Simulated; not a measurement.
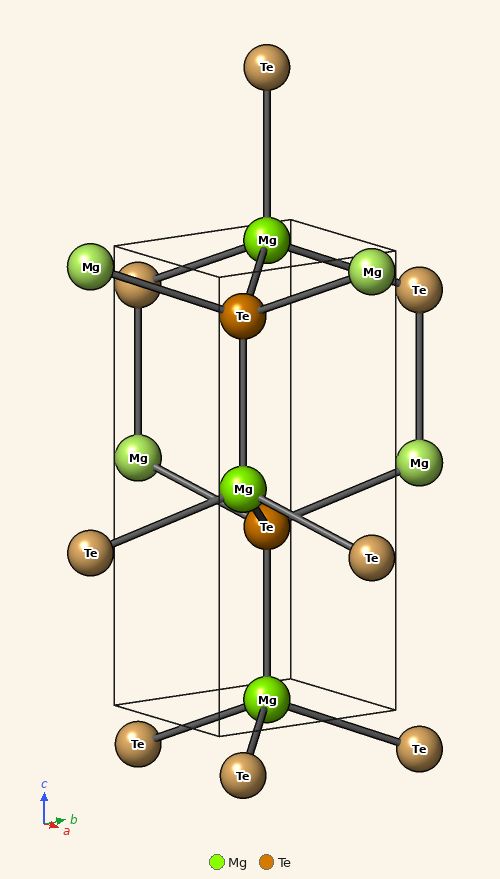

This ball-and-stick model is shown slightly off an axis. The lines enclose the conventional unit cell; boundary atoms appear with their images. Neighbours across the faces are drawn wherever a bond reaches them, in fainter colours. Cell: a = 4.61 Å, b = 4.61 Å, c = 7.50 Å, α = 90.00°, β = 90.00°, γ = 120.00°.

The cell started as a structure as deposited in the Crystallography Open Database. Earlier steps of the study may have refined or changed the cell and positions. It went into a calculation with the program.

> Notes on the structure:

The structure is one of MgTe. Symmetry: P6_3mc (No. 186), primitive hexagonal lattice. Structure type: wurtzite. With Z = 2, the cell contains 2 Mg, 2 Te. About every Mg there are four Te in a tetrahedral arrangement at about 2.8 Å. The coordination shell of Te holds four Mg in a tetrahedral arrangement at about 2.8 Å. The bonds build a three-dimensional framework.

Computational set-up: unnamed code, DFT PBE, scalar-relativistic, plane waves, PAW, a 420 eV plane-wave basis, the zone sampled with 6×6×4 points, Gaussian smearing of 0.02 eV, no spin polarisation.

> What is the electronic character?

A semiconductor at this level, with a gap of 2.37 eV, direct.

> How are the electrons shared out in a Bader analysis?

Mg +1.54 e; Te -1.54 e.

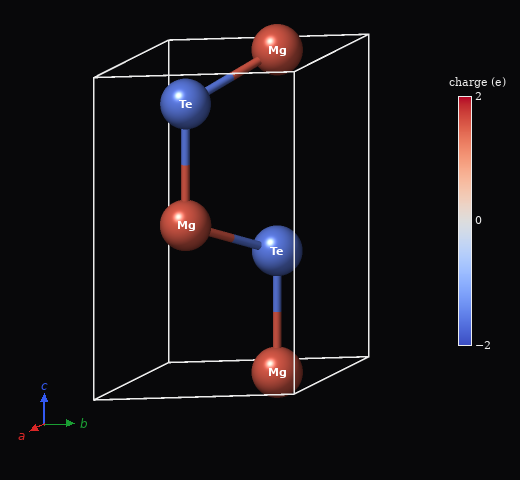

The atoms coloured by those charges. The run's cell of 4 atoms is drawn, so axes and origin can differ from the first picture.

> Is the structure relaxed at this level of theory?

Yes. All forces vanish to within 0.01 eV/Å. The pressure is 0.0 GPa, close to zero.

The PBE single point behind this (4 atoms in its input) took 55 s of wall time on one thread of Intel Xeon 6975P-C (Granite Rapids), with a peak memory of 0.61 GiB. The command was `dft run input.yaml --threads 1 --pin off --max-ram 2560MiB --backend cpu --events-out ev --progress --plain --runs-dir out`. The host was shared, and the program was a development build.
